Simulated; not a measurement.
# Single-point calculation, with input and output: SiO$_{2}$ (part 1 of 2)

- system: SiO$_{2}$ (slab, 30 atoms in the cell)
- method: DFT PBEsol, scalar-relativistic, plane waves, PAW, no spin polarisation

The structure derives from an entry of the Crystallography Open Database. Figures and captions count atoms from 1; the log counts them from 0 in places.

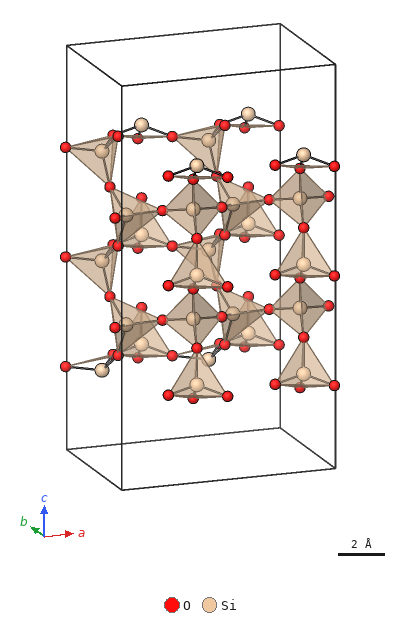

*The structure (polyhedral view of the 2 × 1 repeat of the cell, with the vacuum cut short, seen slightly off an axis; polyhedra are completed across the faces of the cell).*

### Input file
```yaml
crystal:
  lattice:
    - [5.0268851138, 0.0, 0.0]
    - [0.0, 7.0056412311, 0.0]
    - [0.0, 0.0, 26.5410625102]
  atoms:
    - { symbol: O, position: [0.7604280129, 0.1784158099, 0.2825810006] }
    - { symbol: Si, position: [0.2018414577, 0.75, 0.3014784611] }
    - { symbol: O, position: [0.8979337849, 0.8215841901, 0.3086246346] }
    - { symbol: O, position: [0.3979337849, 0.9284158099, 0.312574772] }
    - { symbol: Si, position: [0.7018414577, 0.0, 0.3197209455] }
    - { symbol: O, position: [0.2604280129, 0.5715841901, 0.3386184061] }
    - { symbol: O, position: [0.7395719871, 0.0715841901, 0.3772811489] }
    - { symbol: Si, position: [0.2981585423, 0.5, 0.3961786095] }
    - { symbol: O, position: [0.6020662151, 0.4284158099, 0.4033247829] }
    - { symbol: O, position: [0.1020662151, 0.3215841901, 0.4072749204] }
    - { symbol: Si, position: [0.7981585423, 0.25, 0.4144210939] }
    - { symbol: O, position: [0.2395719871, 0.6784158099, 0.4333185544] }
    - { symbol: O, position: [0.7604280129, 0.1784158099, 0.4719812972] }
    - { symbol: Si, position: [0.2018414577, 0.75, 0.4908787578] }
    - { symbol: O, position: [0.8979337849, 0.8215841901, 0.4980249313] }
    - { symbol: O, position: [0.3979337849, 0.9284158099, 0.5019750687] }
    - { symbol: Si, position: [0.7018414577, 0.0, 0.5091212422] }
    - { symbol: O, position: [0.2604280129, 0.5715841901, 0.5280187028] }
    - { symbol: O, position: [0.7395719871, 0.0715841901, 0.5666814456] }
    - { symbol: Si, position: [0.2981585423, 0.5, 0.5855789061] }
    - { symbol: O, position: [0.6020662151, 0.4284158099, 0.5927250796] }
    - { symbol: O, position: [0.1020662151, 0.3215841901, 0.5966752171] }
    - { symbol: Si, position: [0.7981585423, 0.25, 0.6038213905] }
    - { symbol: O, position: [0.2395719871, 0.6784158099, 0.6227188511] }
    - { symbol: O, position: [0.7604280129, 0.1784158099, 0.6613815939] }
    - { symbol: Si, position: [0.2018414577, 0.75, 0.6802790545] }
    - { symbol: O, position: [0.8979337849, 0.8215841901, 0.687425228] }
    - { symbol: O, position: [0.3979337849, 0.9284158099, 0.6913753654] }
    - { symbol: Si, position: [0.7018414577, 0.0, 0.6985215389] }
    - { symbol: O, position: [0.2604280129, 0.5715841901, 0.7174189994] }
basis:
  ecutwfc: 420
kpoints:
  mp_grid: { grid: [5, 4, 1] }
hamiltonian:
  xc: pbesol
scf:
  occupations: { method: gaussian, width: 0.05 }
output:
  forces: true
  stress: true
  eigenvalues: true
efield:
  axis: 3
  dipole_correction: true
```

Run on 4 threads of Intel Xeon (Granite Rapids), 32 GiB of memory available, shared host.

Run as:
```bash
dft run input.yaml --threads 4 --pin off --max-ram 10240MiB --backend cpu --events-out ev --progress --plain --runs-dir out
```

### The program's output
```
Engine: dft, x86_64-unknown-linux-gnu
Pseudopotentials: kind: paw
Pseudopotential: O, paw, valence charge 6, recommended cutoff 420 eV (normal), O.paw
Pseudopotential: Si, paw, valence charge 4, recommended cutoff 420 eV (normal), Si.paw
Functional definition: PBEsol
  exchange = pbesol_x
  correlation = pbesol_c
Crystal: 30 atoms, lattice volume = 934.685 Å³
Basis set: ecut = 420 eV, 18319 PW (Γ), exchange–correlation on 72×96×360 points (8 copies of the dense FFT grid, shifted against one another)
Bands: 110, of which v1, the nominal top of the filled ones, is band 80 counted from 1 (79 counted from 0)
Symmetry: 1 space group operations
k-points: 11 of 20 (time reversal used)
Non-local potential: O, projectors of the file, l = 0: 2, l = 1: 2, l = 2: 1
Non-local potential: Si, projectors of the file, l = 0: 2, l = 1: 2, l = 2: 2
PAW form: soft (Blöchl's): semilocal exchange-correlation on the pseudo side does not see the compensation charge
PAW frozen core: O, regenerated for the run's functional, and the local potential with it (the file was generated under x = pbe(κ = 0.804, μ = 0.2195149727645171), c = pbe(β = 0.06672455060314922))
PAW frozen core: Si, regenerated for the run's functional, and the local potential with it (the file was generated under x = pbe(κ = 0.804, μ = 0.2195149727645171), c = pbe(β = 0.06672455060314922))
PAW one-centre angular grid: O, 110 points (default); XC on 64 Gauss nodes
PAW one-centre angular grid: Si, 110 points (default); XC on 64 Gauss nodes
Initial density: superposition of atomic densities (neutral atoms: chi_scale 0, normalization atom), corrected by the library's trained network
Initial wavefunctions: pseudopotential atomic-orbital guess
Functional: x = pbesol(κ = 0.804, μ = 0.12345679012345678), c = pbesol(β = 0.046)
SCF iter   1: F=—  HF=-17454.636363 eV  |F-HF|=—  |Δ(HF+E_count)|=         —  Δρ=1.37e-2  dr2=3.95e0  ethr=1.77e-3  p=0.000 e·Å  D=4.29e-14 V/Å  ΔV_dip=-0.00 eV  dr2_dipole=7.84e-10  V_vac-E_F(+/−)=6.33/6.33 eV  ⟨swp⟩=7.3  Hψ=6170  notcnv=0  defer=202
efield: sawtooth ramp at fractional position 0.9500 (placed from the atoms, in the widest stretch of the axis that holds none; the zero of the levels goes with the place), width 0.1000; the density the first Hamiltonian is built on has a dipole p = 0.000 e·Å; the dipole correction subtracts the counter field D = 4.29e-14 V/Å, which shifts the + side's vacuum level by -0.00 eV against the − side's; the planar-averaged density in the ramp window peaks in size at 1.1e-5 e/Å³
preconditioner: auto → Resta (q_TF=auto, 2.033 Å⁻¹)  ε∞=2.0  [insulator: Δε(μ)=0.642 eV  Ē_g=15.318 eV  σ=0.050 eV  W_gap=1.00  n_scr=134 (ndim 8)  ℏωp=15.4 eV  f_vac=0.551  D(μ)=0.00/eV (n_scr^D=0)  ε∞_Penn≈2.0  vacuum switching on, ρ_ref=1.7e-2 e/Å³]
SCF iter   2: F=—  HF=-17460.028409 eV  |F-HF|=—  |Δ(HF+E_count)|=    5.39e0  Δρ=5.97e-2  dr2=6.28e1  ethr=1.77e-3  p=0.000 e·Å  D=6.34e-6 V/Å  ΔV_dip=-0.00 eV  dr2_dipole=1.11e-5  V_vac-E_F(+/−)=4.96/4.96 eV  ⟨swp⟩=3.5  Hψ=2222  notcnv=0  defer=266  recentre
preconditioner: auto → LDOS  [metal: Δε(μ)=0.024 eV  Ē_g=15.289 eV  σ=0.050 eV  W_gap=0.26  n_scr=134 (ndim 8)  ℏωp=15.4 eV  f_vac=0.551  D(μ)=70.64/eV (n_scr^D=762)  β→1.0]
SCF iter   3: F=—  HF=-17454.303554 eV  |F-HF|=—  |Δ(HF+E_count)|=    5.72e0  Δρ=1.02e-2  dr2=2.41e0  ethr=1.77e-3  p=0.000 e·Å  D=2.30e-6 V/Å  ΔV_dip=-0.00 eV  dr2_dipole=8.98e-10  V_vac-E_F(+/−)=6.28/6.28 eV  ⟨swp⟩=3.0  Hψ=2181  notcnv=0  defer=240
SCF iter   4: F=—  HF=-17454.318730 eV  |F-HF|=—  |Δ(HF+E_count)|=   1.52e-2  Δρ=3.47e-2  dr2=2.23e1  ethr=1.51e-3  p=0.000 e·Å  D=8.77e-6 V/Å  ΔV_dip=-0.00 eV  dr2_dipole=6.09e-5  V_vac-E_F(+/−)=6.09/6.09 eV  ⟨swp⟩=2.8  Hψ=1495  notcnv=0  defer=254  recentre
SCF iter   5: F=—  HF=-17454.289831 eV  |F-HF|=—  |Δ(HF+E_count)|=   2.89e-2  Δρ=1.21e-2  dr2=2.81e0  ethr=1.51e-3  p=0.000 e·Å  D=5.03e-6 V/Å  ΔV_dip=-0.00 eV  dr2_dipole=2.87e-11  V_vac-E_F(+/−)=6.27/6.27 eV  ⟨swp⟩=2.0  Hψ=1077  notcnv=0  defer=254
SCF iter   6: F=—  HF=-17454.201431 eV  |F-HF|=—  |Δ(HF+E_count)|=   8.84e-2  Δρ=1.08e-2  dr2=2.27e0  ethr=1.51e-3  p=-0.000 e·Å  D=-6.68e-6 V/Å  ΔV_dip=0.00 eV  dr2_dipole=1.18e-9  V_vac-E_F(+/−)=6.25/6.25 eV  ⟨swp⟩=1.3  Hψ=1409  notcnv=0  defer=247
SCF iter   7: F=—  HF=-17454.061250 eV  |F-HF|=—  |Δ(HF+E_count)|=   1.40e-1  Δρ=2.40e-3  dr2=9.50e-2  ethr=1.42e-3  p=-0.000 e·Å  D=-2.06e-5 V/Å  ΔV_dip=0.00 eV  dr2_dipole=3.85e-5  V_vac-E_F(+/−)=6.19/6.19 eV  ⟨swp⟩=1.5  Hψ=970  notcnv=0  defer=247
SCF iter   8: F=—  HF=-17454.082912 eV  |F-HF|=—  |Δ(HF+E_count)|=   2.17e-2  Δρ=6.60e-3  dr2=8.51e-1  ethr=5.94e-5  p=-0.000 e·Å  D=-7.97e-6 V/Å  ΔV_dip=0.00 eV  dr2_dipole=5.27e-7  V_vac-E_F(+/−)=6.20/6.20 eV  ⟨swp⟩=2.5  Hψ=1547  notcnv=0  defer=240
SCF iter   9: F=—  HF=-17454.059365 eV  |F-HF|=—  |Δ(HF+E_count)|=   2.35e-2  Δρ=1.67e-3  dr2=3.25e-2  ethr=5.94e-5  p=0.000 e·Å  D=1.90e-6 V/Å  ΔV_dip=-0.00 eV  dr2_dipole=4.11e-6  V_vac-E_F(+/−)=6.17/6.17 eV  ⟨swp⟩=1.9  Hψ=991  notcnv=0  defer=240
SCF iter  10: F=—  HF=-17454.066571 eV  |F-HF|=—  |Δ(HF+E_count)|=   7.21e-3  Δρ=5.65e-3  dr2=6.05e-1  ethr=2.03e-5  p=-0.000 e·Å  D=-2.78e-6 V/Å  ΔV_dip=0.00 eV  dr2_dipole=3.43e-6  V_vac-E_F(+/−)=6.16/6.16 eV  ⟨swp⟩=1.3  Hψ=981  notcnv=0  defer=240  recentre
SCF iter  11: F=—  HF=-17454.061199 eV  |F-HF|=—  |Δ(HF+E_count)|=   5.37e-3  Δρ=2.68e-3  dr2=1.33e-1  ethr=2.03e-5  p=-0.000 e·Å  D=-5.93e-6 V/Å  ΔV_dip=0.00 eV  dr2_dipole=6.64e-6  V_vac-E_F(+/−)=6.19/6.19 eV  ⟨swp⟩=1.7  Hψ=984  notcnv=0  defer=240
SCF iter  12: F=—  HF=-17454.058609 eV  |F-HF|=—  |Δ(HF+E_count)|=   2.59e-3  Δρ=1.57e-4  dr2=2.80e-4  ethr=2.03e-5  p=-0.000 e·Å  D=-1.32e-6 V/Å  ΔV_dip=0.00 eV  dr2_dipole=1.08e-5  V_vac-E_F(+/−)=6.18/6.18 eV  ⟨swp⟩=1.0  Hψ=970  notcnv=0  defer=240
SCF iter  13: F=—  HF=-17454.058705 eV  |F-HF|=—  |Δ(HF+E_count)|=   9.66e-5  Δρ=5.56e-4  dr2=5.62e-3  ethr=1.75e-7  p=0.000 e·Å  D=7.69e-7 V/Å  ΔV_dip=-0.00 eV  dr2_dipole=9.49e-6  V_vac-E_F(+/−)=6.17/6.17 eV  ⟨swp⟩=2.2  Hψ=1538  notcnv=0  defer=240
SCF iter  14: F=—  HF=-17454.058644 eV  |F-HF|=—  |Δ(HF+E_count)|=   6.15e-5  Δρ=2.01e-4  dr2=7.48e-4  ethr=1.75e-7  p=0.000 e·Å  D=6.36e-7 V/Å  ΔV_dip=-0.00 eV  dr2_dipole=9.32e-6  V_vac-E_F(+/−)=6.18/6.18 eV  ⟨swp⟩=2.0  Hψ=1001  notcnv=0  defer=240
SCF iter  15: F=—  HF=-17454.058648 eV  |F-HF|=—  |Δ(HF+E_count)|=   3.68e-6  Δρ=9.02e-5  dr2=1.59e-4  ethr=1.75e-7  p=0.000 e·Å  D=2.31e-7 V/Å  ΔV_dip=-0.00 eV  dr2_dipole=2.72e-7  V_vac-E_F(+/−)=6.18/6.18 eV  ⟨swp⟩=1.0  Hψ=970  notcnv=0  defer=240
SCF iter  16: F=—  HF=-17454.058648 eV  |F-HF|=—  |Δ(HF+E_count)|=   1.50e-7  Δρ=1.81e-5  dr2=6.48e-6  ethr=9.92e-8  p=0.000 e·Å  D=2.35e-7 V/Å  ΔV_dip=-0.00 eV  dr2_dipole=3.82e-7  V_vac-E_F(+/−)=6.18/6.18 eV  ⟨swp⟩=1.0  Hψ=970  notcnv=0  defer=240
SCF iter  17: F=—  HF=-17454.059287 eV  |F-HF|=—  |Δ(HF+E_count)|=   6.39e-4  Δρ=1.54e-5  dr2=4.36e-6  ethr=4.05e-9  p=-0.000 e·Å  D=-9.59e-8 V/Å  ΔV_dip=0.00 eV  dr2_dipole=3.80e-8  V_vac-E_F(+/−)=6.18/6.18 eV  ⟨swp⟩=2.2  Hψ=1863  notcnv=0  defer=240
SCF iter  18: F=—  HF=-17454.059287 eV  |F-HF|=—  |Δ(HF+E_count)|=   1.99e-7  Δρ=6.75e-6  dr2=9.43e-7  ethr=2.72e-9  p=-0.000 e·Å  D=-1.53e-7 V/Å  ΔV_dip=0.00 eV  dr2_dipole=6.71e-9  V_vac-E_F(+/−)=6.18/6.18 eV  ⟨swp⟩=1.0  Hψ=970  notcnv=0  defer=240
SCF iter  19: F=-17454.059288 eV  HF=-17454.059287 eV  |F-HF|=4.22e-7  |Δ(HF+E_count)|=   2.35e-7  Δρ=2.89e-6  dr2=9.48e-8  ethr=6.25e-11  p=-0.000 e·Å  D=-1.14e-7 V/Å  ΔV_dip=0.00 eV  dr2_dipole=6.77e-10  V_vac-E_F(+/−)=6.18/6.18 eV  ⟨swp⟩=17.1  Hψ=8181  notcnv=0
SCF 1 converged in 19 iterations: F = -17454.059288 eV  dr2 = 9.48e-8
  greatest PAW one-centre occupation: 0.871 electrons in one spin orbital (limit 2), on the O atom at site 29 (counted from 0), in its partial waves of l = 0
```

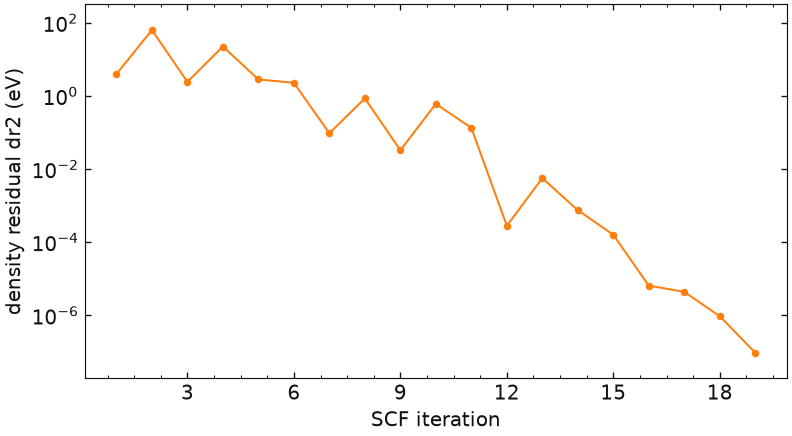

*Convergence of the self-consistent field: density residual dr2 against the SCF iteration.*

The residual falls unevenly and jumps up by a factor of two or more 5 times on the way down.

```
SCF converged after 19 iterations
Free energy (F): -17454.059288 eV
Harris-Foulkes:  -17454.059287 eV  (|F-HF|=4.22e-7)
Internal energy: -17454.039397 eV  (E = F + TS)
E sigma→0 (E₀):  -17454.049342 eV
Entropy (-TS):   -0.019890 eV (-0.663 meV/atom)
Fermi energy:    -1.870155 eV
Dipole field:    D = 0.000016 V/Å  (p = 0.000083 e·Å, saw-weighted, corrected)
Work function:   Φ+ = 6.1762 eV   Φ− = 6.1766 eV
Levels:          The Fermi level and band energies are counted from a zero that moves with the ramp; work functions are not
--- Per-component energies (eV) ---
  E_band       = -1665.576098
  E_kinetic    = 3987.793591
  E_local      = -93042.214587  (includes V_loc(G=0)·N_el)
  E_nonlocal   = 1211.220345
  E_hartree    = 44639.611270
  E_xc         = -2006.400627
  E_vxc        = -2340.866192  (∫ρ·V_xc dr)
  E_paw        = -8055.084553  (= ΣΔE_a)
  E_vpaw       = -760.730383  (= ΣTr[D̂ρ^β])
  E_aug_tail   = 0.051362  (compensation charges beyond the density's cutoff)
  E_efield     = 0.000000  (sawtooth field / dipole correction)
  E_vefield    = 0.000000  (∫n·V_field dr)
  E_ewald      = 35809.962439
  E_core_change = 1.021365  (= ΣΔE_core)
  E_smearing   = -0.019890  (= −TS)
  E_closure    = 0.000000  (closes the sum)
  Σ components = -17454.059288   (vs F -17454.059288, Δ=0.00e0)
```
